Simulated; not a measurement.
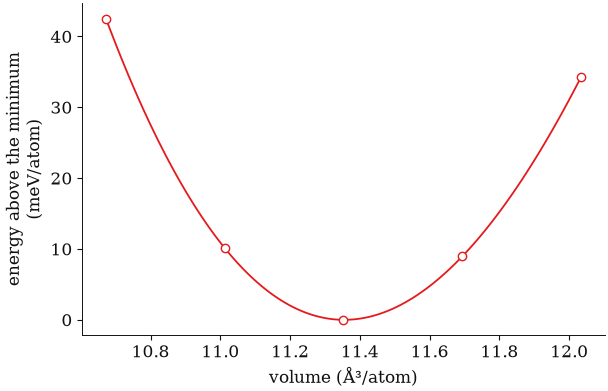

The picture above shows the energy above the minimum against volume.

Computed with an electronic-structure code: third-order Birch-Murnaghan fit to density functional energies at scaled volumes of the given relaxed cell, shape and atoms relaxed at each volume (as far as symmetry leaves them free); energies count from the fitted minimum; plane waves with PAW datasets, Γ-centred k mesh. Level: PBEsol, no spin polarisation.

For which of these solids was it computed?
A. TaN, P6/mmm (No. 191)
B. Nb, Fm-3m (No. 225)
C. TiO, P-6m2 (No. 187)

A, TaN: energy above the minimum from 0.0 meV/atom to 42.5 meV/atom, V0 11.35 Å³/atom, B0 299 GPa. The others give: Nb, energy above the minimum from 0.0 meV/atom to 172.7 meV/atom, V0 18.13 Å³/atom, B0 175 GPa; TiO, energy above the minimum from 0.0 meV/atom to 136.0 meV/atom, V0 9.41 Å³/atom, B0 256 GPa.

For TiO, limits of the calculation: no spin polarisation, a magnetic state may lie lower.

Cost: 21 of the runs behind this took 1 to 26 s of wall time each (median 14 s), on one thread of various AMD EPYC, Arm Neoverse and Intel Xeon processors. The hosts were shared with other jobs. The program was a development build.
